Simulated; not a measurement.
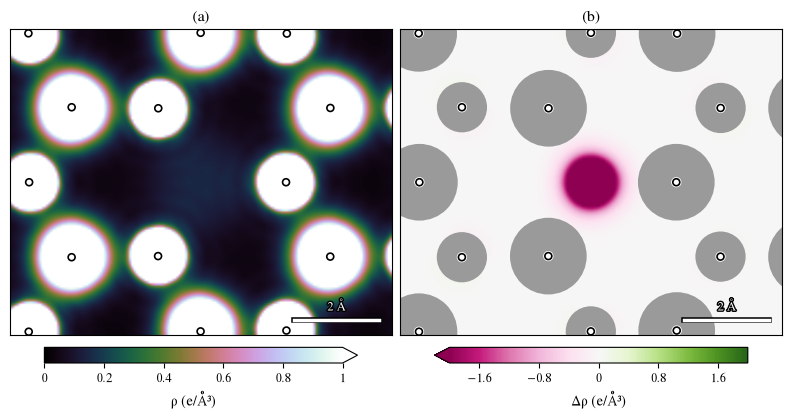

A point defect in MgO, in a 48-site supercell (relaxed): (a) valence pseudo-density and (b) its difference from the perfect crystal, on a plane through the defect site (centre) and two of its neighbours; periodic copies of the defect may show near the edges. Circles mark nuclei; grey discs cover the cores in (b).

Host space group P6_3/mmc; k mesh 2×2×2, Gaussian smearing of 0.05 eV; spin-polarised. The host cell comes from a database of computed structures, not from a measurement. Periodic copies of the defect are only 7.3 Å apart, so its states may overlap. The defect started at one place with small seeded moments; other sites and spin states weren't tried.

All numbers below come from an electronic-structure code, DFT PBE, scalar-relativistic, plane waves, PAW.

Question: Which defect is it: interstitial Li, an oxygen vacancy or a magnesium vacancy?

Answer: An oxygen vacancy: the site holds no atom, and the density that its bonds or shells gave is missing. Counted by group (filled d shells left out), the cell holds 6 valence electrons fewer than the perfect one, and no moment.

Run times: 4.3 min (neutral defect) and 19 s (perfect supercell), on 4 threads of Arm Neoverse N1 (shared host).
